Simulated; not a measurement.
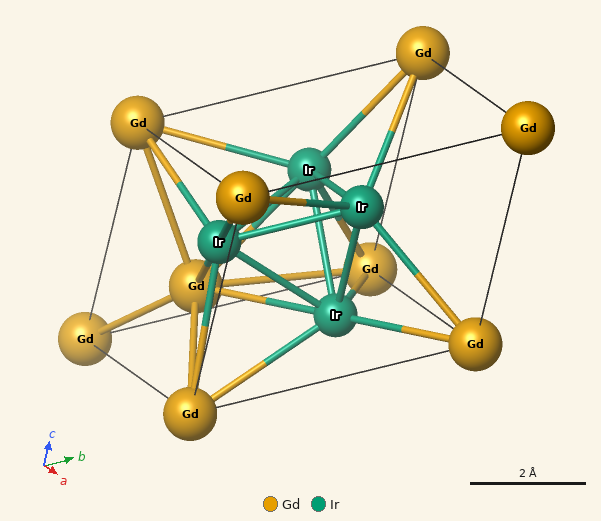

Crystal structure, ball-and-stick style, seen slightly off an axis. The lines enclose the simulation cell; boundary atoms appear with their images.

```cif
data_structure
_symmetry_space_group_name_H-M 'P 1'
_symmetry_Int_Tables_number 1
_cell_length_a 5.3204
_cell_length_b 5.3204
_cell_length_c 5.3204
_cell_angle_alpha 60.000
_cell_angle_beta 60.000
_cell_angle_gamma 60.000
_cell_volume 106.49
loop_
_atom_site_label
_atom_site_type_symbol
_atom_site_fract_x
_atom_site_fract_y
_atom_site_fract_z
_atom_site_occupancy
Gd1 Gd 0.00000 0.00000 0.00000 1
Gd2 Gd 0.25000 0.25000 0.25000 1
Ir1 Ir 0.62500 0.62500 0.62500 1
Ir2 Ir 0.12500 0.62500 0.62500 1
Ir3 Ir 0.62500 0.62500 0.12500 1
Ir4 Ir 0.62500 0.12500 0.62500 1
```

Computational set-up: DFT, PAW plane waves, r2SCAN+U, a kinetic-energy cutoff of 500 eV, k-grid 6×6×6, Fermi-Dirac smearing of 0.1 eV, U_eff = 7.05 eV on Gd f, U_eff = 1.17 eV on Ir d, collinear spins.

### How large are the site moments, and how do they order?

In the lowest state found: ferromagnetic (within this cell). Site moments: 2 Gd +7.2 μB. The net spin moment of the whole cell is 14.1 μB, including what lies between the atoms and on sites without an arrow.

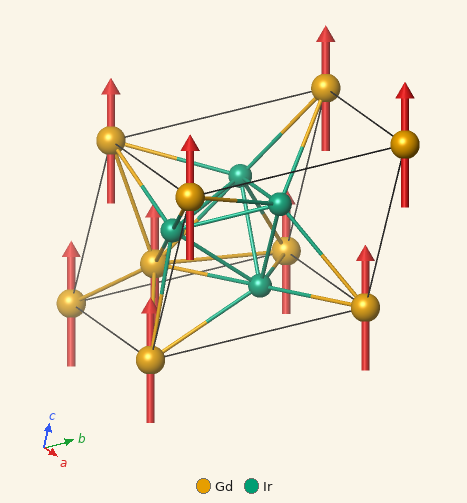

Arrows are the site magnetic moments above 0.25 μB; longer means larger, and red and blue are up and down (without spin-orbit coupling the axis itself is arbitrary).

Provenance: a structure as deposited in the Crystallography Open Database, scaled to 99.0 % of the listed volume; not relaxed. The program was used for an electronic-structure calculation on it.

At this level of theory the cell isn't at rest (compressed, at 5 GPa), so its distances can differ from those at equilibrium, the more so the softer the solid, and its magnetic state may change on relaxation.

Run time: the run behind this (6 atoms in its input) took 1.9 min of wall time on one thread (processor not recorded). The program was a development build.
